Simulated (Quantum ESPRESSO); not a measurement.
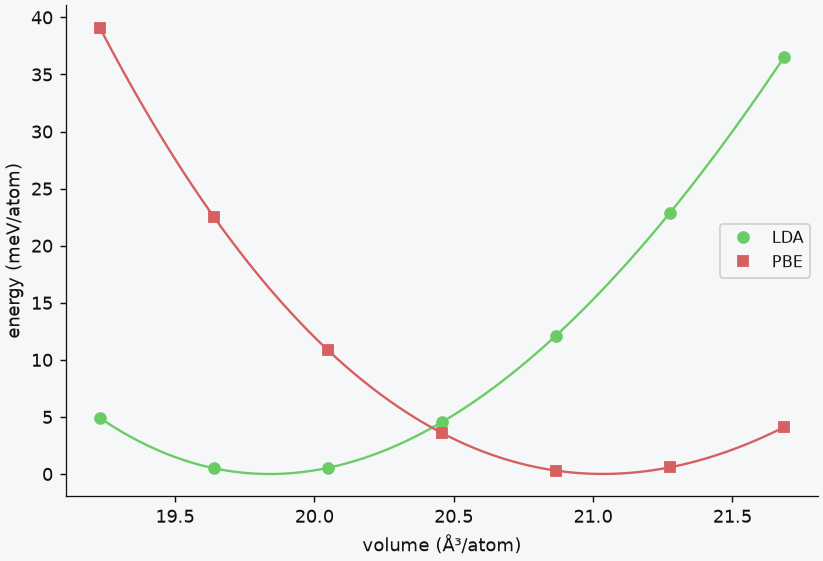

The picture above shows the energy against volume, with one curve for each functional, for P (space group Cmce).

Method: plane-wave DFT, no spin polarisation; energies at scaled volumes of the given cell, shape and fractions fixed, counted from the fit's minimum, third-order Birch-Murnaghan fit (Quantum ESPRESSO 7.5). All runs: no spin polarisation.

```json
{"setting": "k mesh", "value": "8×8×6"}
{"setting": "occupations", "value": "Fermi–Dirac"}
{"setting": "smearing width", "value": "0.05 eV"}
```

Settings that differ: LDA: density cutoff 2610 eV, wave cutoff 653 eV, potentials PseudoDojo-0.4.1-SR-LDA-standard; PBE: density cutoff 2390 eV, wave cutoff 599 eV, potentials unnamed-code-NC-SR-PBE.

Order the curves by fitted equilibrium volume, smallest first.

Answer. LDA 19.839, PBE 21.035 Å³/atom.

Order the curves by fitted bulk modulus, smallest first.

Answer. PBE 69.0, LDA 79.8 GPa.

Caveats: the atomic fractions, and in a volume scan the shape, are frozen while scaling, which makes layered, chain and framework solids too stiff.

The computed values:

LDA:
```
volume (Å³/atom)  energy (meV/atom)
           19.23               4.92
           19.64               0.51
           20.05               0.54
           20.46               4.55
           20.87              12.12
           21.28              22.88
           21.69              36.51
```

PBE:
```
volume (Å³/atom)  energy (meV/atom)
           19.23              39.11
           19.64              22.53
           20.05              10.86
           20.46               3.59
           20.87               0.29
           21.28               0.58
           21.69               4.10
```

Wall time of the runs with 4 atoms in the input: PBE single point (7 runs), 50 to 59 s each; LDA single point (7 runs), 83 s to 1.8 min each; PBE equation of state, 6.6 min; LDA equation of state, 11 min. They ran on one thread of AMD EPYC 7B13 (Zen 3) or Arm Neoverse V1. Launch command: `OMP_NUM_THREADS=1 pw.x -in pw.in > pw.out`. The times give a sense of scale, and aren't a controlled comparison. The hosts were shared with other jobs, which can slow a run.
